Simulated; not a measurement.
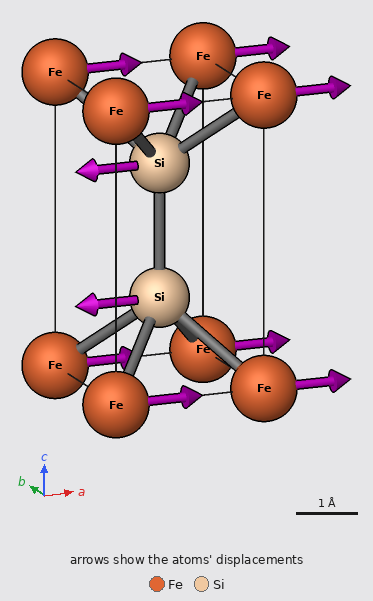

Phonons of solid FeSi₂, space group P4/mmm (No. 123), at the zone centre. The optical levels lie at 233 (×2), 296 (×2), 368, 560 cm⁻¹. One mode is drawn. The purple arrows give the relative displacements of the atoms. A ball-and-stick model of the cell of the calculation, seen slightly off an axis.

Method: DFT LDA, scalar-relativistic, plane waves, PAW. Settings: plane-wave cutoff 420 eV; k-point mesh 16 × 16 × 8; occupations fermi dirac; smearing width 0.15 eV; no spin polarisation.

The frequencies depend somewhat on the k-mesh and the smearing.

Question: Which of these frequencies is the drawn mode's?

Answer: The level at 296 cm⁻¹. This is the E_u mode (doubly degenerate; one member of the set is drawn), optical level 2 of 4, counted from below, infrared-active by symmetry. The Fe sublattice moves against the Si sublattice, along a; the kinetic energy is shared as Fe 50 %, Si 50 %. In this calculation the crystal has no gap, so free carriers would screen its infrared response.

Limits of the set-up: an element that often carries a moment was run without spin polarisation.

A run of the LDA phonon calculation behind this needed 1.9 min on one thread of Arm Neoverse V1, with a peak memory of 1 GiB. Launch command: `dft run input.yaml --threads 1 --pin off --max-ram 3072MiB --backend cpu --events-out ev --progress --plain --runs-dir out`. The host was shared, and the program was a development build.
